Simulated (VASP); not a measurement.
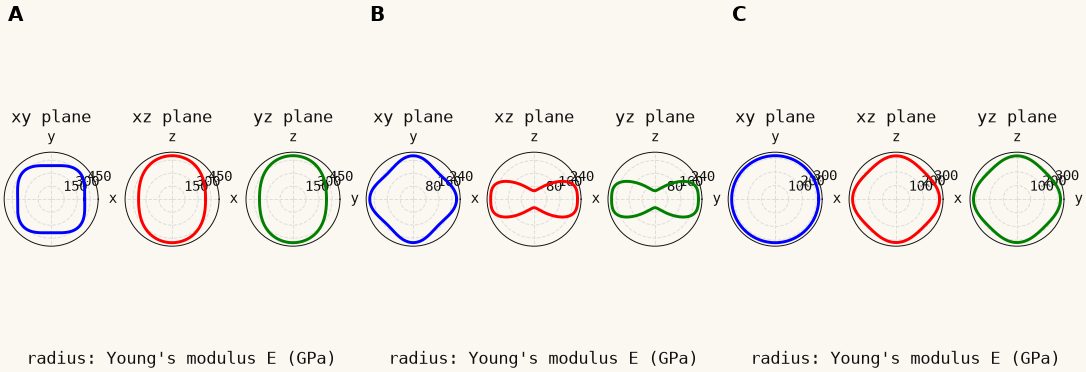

Each panel shows the Young's modulus as a function of direction in the xy, xz and yz planes for one of these solids: AlN, P6_3mc (No. 186), 10.6 Å³/atom; KNbO₃, P4mm (No. 99), 13.4 Å³/atom; Si₂W, I4/mmm (No. 139), 13.6 Å³/atom.

Method: plane-wave DFT, no spin polarisation; elastic constants in Voigt order on the axes of the given cell (VASP 6.6.1). Level: PBE.

### Match the panels to the solids.

A is Si₂W (E along x, y, z: 387, 387, 502 GPa); B is KNbO₃ (E along x, y, z: 269, 269, 52.4 GPa); C is AlN (E along x, y, z: 318, 318, 317 GPa).

For KNbO₃, limits of the calculation: imaginary modes.

Run times: 3 timed runs behind this needed 8.4 to 18 min of wall time each, on 1 to 4 MPI ranks of Intel Xeon 6975P-C (Granite Rapids) or Intel Xeon Platinum 8488C (Sapphire Rapids). Shared hosts.
